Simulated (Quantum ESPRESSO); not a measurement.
# Band-structure run, with input and output: TaN (part 2 of 2)

The same run, continued: TaN (2 atoms in the cell); Kohn-Sham DFT of a periodic cell, PBE, PseudoDojo 0.4.1 SR PBE standard, no spin polarisation (Quantum ESPRESSO 7.5); cutoff 1142.88 eV, 10×10×10 k-mesh, fermi-dirac of 0.05 eV. The structure derives from a Materials Project entry.

Geometry of the input (Å; fractional positions):
```
0.0000  2.2113  2.2113
2.2113  0.0000  2.2113
2.2113  2.2113  0.0000
Ta 0.5000  0.5000  0.5000
N  0.0000  0.0000  0.0000
```

What the program printed, continued
```
   -48.4270 -14.6386 -14.6386 -14.6386   2.4725  17.3674  17.3674  17.3674
    19.1205  19.1205  19.1205  21.2502  21.2502  22.5267  30.3219

          k = 0.0707 0.0707-0.0707 (  1898 PWs)   bands (ev):

   -48.4221 -14.7201 -14.6461 -14.6461   2.7022  16.2851  16.6489  16.6489
    19.4688  19.4688  19.5266  22.1373  22.1373  23.2294  31.0319

          k = 0.1414 0.1414-0.1414 (  1901 PWs)   bands (ev):

   -48.4093 -14.9276 -14.6657 -14.6657   3.3300  14.4791  15.4883  15.4883
    20.0520  20.2637  20.2637  23.9749  23.9749  24.6839  32.6733

          k = 0.2121 0.2121-0.2121 (  1895 PWs)   bands (ev):

   -48.3934 -15.1737 -14.6897 -14.6897   4.1882  12.7651  14.5263  14.5263
    20.8507  21.3735  21.3735  25.8727  25.9820  25.9820  33.1564

          k = 0.2828 0.2828-0.2828 (  1904 PWs)   bands (ev):

   -48.3806 -15.3651 -14.7090 -14.7090   5.0081  11.4592  13.9163  13.9163
    22.0671  22.4971  22.4971  25.7601  27.7073  27.7073  32.5374

          k =-0.3536-0.3536 0.3536 (  1892 PWs)   bands (ev):

   -48.3756 -15.4366 -14.7164 -14.7164   5.3776  10.9343  13.7086  13.7086
    23.0181  23.0181  23.0949  24.8985  28.5088  28.5088  32.5210

          k = 0.1414-0.0000 0.0000 (  1900 PWs)   bands (ev):

   -48.4205 -14.7152 -14.6643 -14.6643   2.7667  15.6115  16.8682  16.8682
    18.6628  20.1081  20.1081  21.4115  22.2035  24.0656  31.2640

          k = 0.2121 0.0707-0.0707 (  1906 PWs)   bands (ev):

   -48.4103 -14.8685 -14.6925 -14.6778   3.2246  14.3555  15.9256  16.1648
    18.7744  20.8396  20.8446  22.4800  23.2085  25.7364  32.6390

          k = 0.2828 0.1414-0.1414 (  1909 PWs)   bands (ev):

   -48.3955 -15.0938 -14.7199 -14.7014   3.9435  13.0901  14.7651  15.1929
    19.4371  21.7250  21.8060  24.3345  24.7924  27.2499  33.5503

          k = 0.3536 0.2121-0.2121 (  1898 PWs)   bands (ev):

   -48.3816 -15.2949 -14.7359 -14.7338   4.7019  11.9570  14.0451  14.3914
    20.4836  22.7727  22.7999  25.8057  26.2638  28.2061  32.3884

          k =-0.2828-0.4243 0.4243 (  1890 PWs)   bands (ev):

   -48.3740 -15.4011 -14.7622 -14.7347   5.1895  11.2774  13.8132  13.9161
    21.8165  23.1382  23.1568  25.7727  27.9249  28.5363  31.8531

          k =-0.2121-0.3536 0.3536 (  1903 PWs)   bands (ev):

   -48.3757 -15.3779 -14.7751 -14.7168   5.1050  11.3855  13.8219  14.0106
    22.0586  22.4795  23.0226  25.8536  27.6016  28.5010  32.1093

          k =-0.1414-0.2828 0.2828 (  1897 PWs)   bands (ev):

   -48.3859 -15.2340 -14.7665 -14.6888   4.5023  12.2592  14.1199  14.5753
    20.9838  21.3227  22.8179  24.8997  26.8174  27.5583  32.8432

          k =-0.0707-0.2121 0.2121 (  1912 PWs)   bands (ev):

   -48.4008 -15.0203 -14.7372 -14.6614   3.7192  13.5967  14.7847  15.4108
    20.2425  20.3152  21.7198  23.1511  25.8026  25.8881  33.5005

          k = 0.0000-0.1414 0.1414 (  1891 PWs)   bands (ev):

   -48.4146 -14.8217 -14.6915 -14.6450   3.0524  15.0906  15.7252  16.2951
    19.5527  19.8742  20.5362  21.9712  23.8389  24.4174  32.0731

          k = 0.2828-0.0000 0.0000 (  1916 PWs)   bands (ev):

   -48.4035 -14.9028 -14.7314 -14.7314   3.4188  13.6450  16.3998  16.3998
    17.6767  21.8580  21.8757  21.8757  22.9550  27.2757  33.6444

          k = 0.3536 0.0707-0.0707 (  1899 PWs)   bands (ev):

   -48.3913 -15.0539 -14.7673 -14.7657   3.8307  13.0579  15.5461  15.9331
    17.9178  22.3839  22.6696  23.1901  23.9575  28.4976  34.5147

          k = 0.4243 0.1414-0.1414 (  1884 PWs)   bands (ev):

   -48.3784 -15.2158 -14.8139 -14.7867   4.3222  12.6263  14.5409  15.1668
    18.7678  23.2791  23.4151  24.7540  25.2996  29.0500  32.0919

          k =-0.2121-0.4950 0.4950 (  1896 PWs)   bands (ev):

   -48.3698 -15.3152 -14.8714 -14.7824   4.7355  12.2004  14.0916  14.5006
    20.0051  23.4224  23.4768  26.2764  26.5927  29.0509  30.9164

          k =-0.1414-0.4243 0.4243 (  1901 PWs)   bands (ev):

   -48.3688 -15.3212 -14.9126 -14.7561   4.9088  11.9118  14.1003  14.1717
    21.5116  22.5917  22.7778  25.8978  28.1417  28.9453  31.3374

          k =-0.0707-0.3536 0.3536 (  1899 PWs)   bands (ev):

   -48.3757 -15.2437 -14.9094 -14.7175   4.7301  12.0577  14.0206  14.5204
    21.6539  21.7028  22.9072  24.4599  28.1156  28.4909  32.1454

          k = 0.0000-0.2828 0.2828 (  1895 PWs)   bands (ev):

   -48.3879 -15.1291 -14.8430 -14.6813   4.2605  12.6805  14.2627  14.9886
    20.7638  21.0836  22.8076  23.3063  27.0060  27.5015  33.5378

          k = 0.4243 0.0000-0.0000 (  1912 PWs)   bands (ev):

   -48.3823 -15.1115 -14.8138 -14.8138   3.8500  13.0924  16.3125  16.3125
    16.7127  22.4681  23.5251  23.5251  23.9644  29.2743  33.8924

          k = 0.4950 0.0707-0.0707 (  1908 PWs)   bands (ev):

   -48.3722 -15.2072 -14.8657 -14.8417   3.9891  13.2967  15.3574  16.0085
    17.3672  23.3078  24.0166  24.0951  24.9006  29.3589  31.6325

          k =-0.1414-0.5657 0.5657 (  1894 PWs)   bands (ev):

   -48.3646 -15.2542 -14.9542 -14.8408   4.2285  13.4102  14.5076  15.3381
    18.3941  23.8776  23.9509  25.0800  26.0053  29.0053  30.6697

          k =-0.0707-0.4950 0.4950 (  1894 PWs)   bands (ev):

   -48.3625 -15.2249 -15.0558 -14.8114   4.5127  12.9322  14.3325  14.6835
    19.7967  23.2082  23.3404  25.6513  26.8664  29.8547  31.1737

          k =-0.0000-0.4243 0.4243 (  1899 PWs)   bands (ev):

   -48.3668 -15.2061 -15.0542 -14.7644   4.7261  12.3262  14.2201  14.4157
    21.4908  22.4494  22.4974  24.6980  28.2250  30.3385  31.3163

          k = 0.5657-0.0000 0.0000 (  1884 PWs)   bands (ev):

   -48.3653 -15.2639 -14.8799 -14.8799   3.8090  13.8894  16.0588  16.4552
    16.4552  23.0226  24.4280  24.4280  25.0507  28.8141  30.7094

          k =-0.0707-0.6364 0.6364 (  1894 PWs)   bands (ev):

   -48.3603 -15.2887 -14.9317 -14.8874   3.8487  14.3029  15.2099  16.1716
    17.1856  23.7738  24.3841  24.4382  25.6549  28.1902  30.2971

          k = 0.0000-0.5657 0.5657 (  1896 PWs)   bands (ev):

   -48.3593 -15.2428 -15.0315 -14.8614   4.1086  14.1103  14.4437  15.4480
    18.2766  23.8913  23.9917  25.2453  25.7482  28.7360  30.8539

          k =-0.7071 0.0000 0.0000 (  1868 PWs)   bands (ev):

   -48.3587 -15.3185 -14.9051 -14.9051   3.7092  14.5518  15.8307  16.5537
    16.5537  23.2526  24.6223  24.6223  25.5233  27.8117  29.8903

          k = 0.2828 0.1414 0.0000 (  1907 PWs)   bands (ev):

   -48.3992 -14.9948 -14.7624 -14.6897   3.6847  13.4229  15.2911  15.6684
    18.8978  21.5848  21.9731  22.5791  24.5143  27.2702  33.9290

          k = 0.3536 0.2121-0.0707 (  1901 PWs)   bands (ev):

   -48.3853 -15.1629 -14.8207 -14.7145   4.2780  12.6087  14.4682  14.9999
    19.5662  22.2235  23.0263  23.8229  26.0240  28.3730  33.0904

          k =-0.2828-0.4243 0.5657 (  1908 PWs)   bands (ev):

   -48.3741 -15.3018 -14.8499 -14.7455   4.7872  11.9822  14.0326  14.4190
    20.5577  22.9613  23.1502  25.4139  27.1898  28.8501  31.6884

          k =-0.2121-0.3536 0.4950 (  1900 PWs)   bands (ev):

   -48.3698 -15.3548 -14.8572 -14.7602   4.9915  11.7335  14.0312  14.0762
    21.6444  22.1616  23.4851  26.2901  27.7762  28.7188  31.3747

          k = 0.4243 0.1414-0.0000 (  1902 PWs)   bands (ev):

   -48.3801 -15.1526 -14.8493 -14.7823   4.0893  12.9091  15.2914  15.3203
    18.2266  23.0545  23.3503  23.6835  25.0573  29.2033  32.8197

          k =-0.2121-0.4950 0.6364 (  1902 PWs)   bands (ev):

   -48.3699 -15.2346 -14.9184 -14.8111   4.3749  12.8794  14.5034  14.9395
    19.0656  23.3512  23.8100  24.4897  26.4823  29.3957  31.1689

          k =-0.1414-0.4243 0.5657 (  1889 PWs)   bands (ev):

   -48.3645 -15.2642 -14.9779 -14.8173   4.6036  12.6823  14.2500  14.5448
    20.2261  22.3891  23.9555  25.8342  26.7751  29.8893  30.9312

          k =-0.0707-0.3536 0.4950 (  1886 PWs)   bands (ev):

   -48.3662 -15.2429 -15.0017 -14.7895   4.6901  12.4372  14.2434  14.4124
    21.2248  21.7517  23.5417  25.0888  27.6524  30.1760  31.2078

          k = 0.0000-0.2828 0.4243 (  1901 PWs)   bands (ev):

   -48.3741 -15.2080 -14.9416 -14.7470   4.5718  12.3904  14.2355  14.6647
    20.3159  22.9281  22.9543  24.0429  27.4393  29.1771  31.9200

          k =-0.1414-0.5657 0.7071 (  1886 PWs)   bands (ev):

   -48.3646 -15.2499 -14.9191 -14.8740   4.0220  13.7397  15.1391  15.4436
    17.9116  23.6969  24.0473  24.3802  25.8215  28.8993  30.7949

          k =-0.0707-0.4950 0.6364 (  1888 PWs)   bands (ev):

   -48.3603 -15.2321 -15.0100 -14.8802   4.1941  13.8932  14.4923  15.0250
    18.8558  23.1151  24.4205  24.8752  26.0855  29.2374  31.0716

          k = 0.0000-0.4243 0.5657 (  1899 PWs)   bands (ev):

   -48.3609 -15.1442 -15.1321 -14.8437   4.4526  13.1948  14.3970  14.6351
    20.1306  22.1675  24.0821  25.2896  26.4677  30.4626  32.0409

          k =-0.7071 0.1414 0.0000 (  1888 PWs)   bands (ev):

   -48.3587 -15.2801 -14.9456 -14.9130   3.9122  14.4926  15.0739  15.4436
    17.8509  23.8863  24.0721  24.6265  25.8486  28.2925  30.4423

          k =-0.1414-0.4243 0.7071 (  1894 PWs)   bands (ev):

   -48.3629 -15.2069 -15.0206 -14.8572   4.4169  13.2155  14.4907  14.5653
    19.9714  22.2916  24.2499  24.6463  26.7965  30.1106  31.4135

          k =-0.0707-0.3536 0.6364 (  1888 PWs)   bands (ev):

   -48.3603 -15.1697 -15.0779 -14.8835   4.4329  13.3557  14.4013  14.5331
    21.0002  21.0733  24.4285  25.3285  25.9851  30.8667  31.9572

          k =-0.7071 0.2828 0.0000 (  1892 PWs)   bands (ev):

   -48.3587 -15.1783 -15.0506 -14.9257   4.2764  14.0287  14.4192  14.5505
    19.8737  22.0664  24.6334  24.9036  25.7333  30.3113  31.9016

     the Fermi energy is    21.1894 ev

!    total energy              =    -151.08105716 Ry
     estimated scf accuracy    <          1.6E-11 Ry
     smearing contrib. (-TS)   =      -0.00041511 Ry
     internal energy E=F+TS    =    -151.08064206 Ry

     The total energy is F=E-TS. E is the sum of the following terms:
     one-electron contribution =      -7.12776321 Ry
     hartree contribution      =      15.25978450 Ry
     xc contribution           =     -35.83636036 Ry
     ewald contribution        =    -123.37630299 Ry

     convergence has been achieved in  11 iterations

     Forces acting on atoms (cartesian axes, Ry/au):

     atom    1 type  1   force =    -0.00000000    0.00000000    0.00000000
     atom    2 type  2   force =    -0.00000000    0.00000000    0.00000000

     Total force =     0.000000     Total SCF correction =     0.000000

     Computing stress (Cartesian axis) and pressure

          total   stress  (Ry/bohr**3)                   (kbar)     P=      -16.50
  -0.00011215   0.00000000   0.00000000          -16.50        0.00        0.00
   0.00000000  -0.00011215   0.00000000            0.00      -16.50        0.00
  -0.00000000   0.00000000  -0.00011215           -0.00        0.00      -16.50

=------------------------------------------------------------------------------=
   JOB DONE.
=------------------------------------------------------------------------------=
```

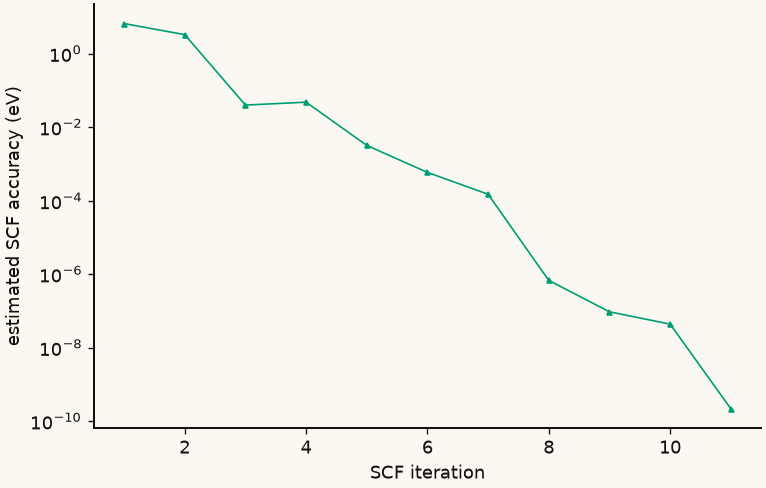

Convergence of the self-consistent field: estimated SCF accuracy against the iteration. The field takes 11 iterations in all.

Results in brief

```csv
quantity,value
outcome,converged
space group (tolerance 0.01 Å),Fm-3m (225)
electrons treated,18
free energy,−2055.5625 eV
Fermi energy,21.189 eV
gap on the k-point mesh,none (metallic)
pressure,−1.65 GPa
largest force (length of the vector),under 0.001 eV/Å
hardware,"1 thread of Arm Neoverse V1, 24 GiB of memory available, shared host"
wall time,39 s
peak memory,0.09 GiB
```

Notes

Spin–orbit coupling is left out, which matters for Ta.
